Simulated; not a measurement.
**ZrSe2 (slab): density, localisation and related maps**

Input file:

```
crystal:
  lattice:
    - [3.7546299659, 0.0, 0.0]
    - [-1.8773149829, 3.2516049323, 0.0]
    - [0.0, 0.0, 23.8752162147]
  atoms:
    - { symbol: Se, position: [0.6666666667, 0.3333333333, 0.1884799685] }
    - { symbol: Zr, position: [0.0, 0.0, 0.2552355547] }
    - { symbol: Se, position: [0.3333333333, 0.6666666667, 0.3219911409] }
    - { symbol: Se, position: [0.3333333333, 0.6666666667, 0.4606286288] }
    - { symbol: Zr, position: [1.0, 1.0, 0.527384215] }
    - { symbol: Se, position: [0.6666666667, 0.3333333333, 0.5941398012] }
basis:
  ecutwfc: 420
kpoints:
  mp_grid: { grid: [9, 9, 1] }
hamiltonian:
  xc: pbe
  pseudopotentials: { kind: paw, paw: { folder: soft_1 } }
  dispersion: d3bj
scf:
  occupations: { method: gaussian, width: 0.05 }
output:
  forces: true
  eigenvalues: true
  write_density: true
  write_potential: true
  elf: true
  volumetric_format: npy
efield:
  axis: 3
  dipole_correction: true
  ramp_width: 0.04
```

Launched as:

```sh
dft run input.yaml --threads 1 --pin off --max-ram 3072MiB --backend cpu --events-out ev --progress --plain --runs-dir out
```

PAW files of the earlier set (soft_1).

Level of theory: DFT PBE+D3(BJ), scalar-relativistic, plane waves, PAW.

The density is the valence pseudo-density of a PAW calculation; it isn't the true density close to the nuclei.

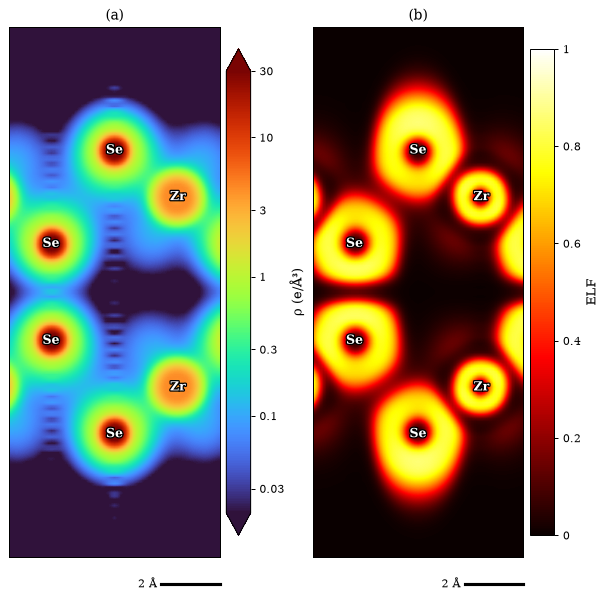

Figure 1. (a) valence pseudo-density; (b) electron localisation function on the (110) plane of the calculation cell, a cut from vacuum to vacuum.

### What do the fields say about this system?

- The plane passes through Se and Zr nuclei.
- Zr–Se (2.69 Å): ρ is about 0.39 e/Å³ halfway; the ELF is about 0.45 at the midpoint.
- The density dies away to nearly zero in the vacuum.
- The features right at Zr lie inside the PAW spheres, where the map follows smoothed inner orbitals and isn't to be read closely.

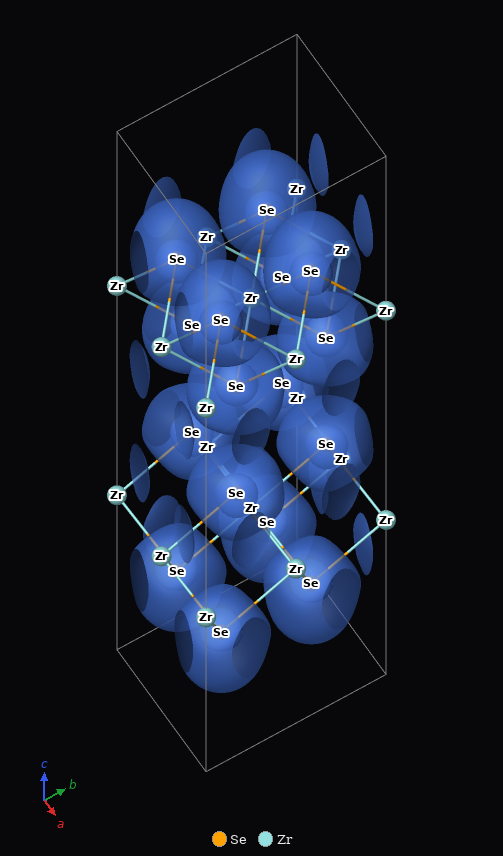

Figure 2. Isosurface of the ELF at 0.65 (blue), seen at an oblique angle. Only the valence region is drawn (cores and ρ < 0.01 e/Å³ removed). Sticks mark near contacts.

### Describe the localisation domains.

The surface consists of four regions wrapped around Se (the valence shell of each), counted in one cell of 6 atoms. Counts are for one cell; the picture repeats the cell along the surface.

Time and hardware: the PBE+D3(BJ) single point behind this (6 atoms in its input) took 17 s on one thread of AMD EPYC 7R43 (Zen 3), with a peak memory of 0.56 GiB. The host was shared, and the program was a development build.
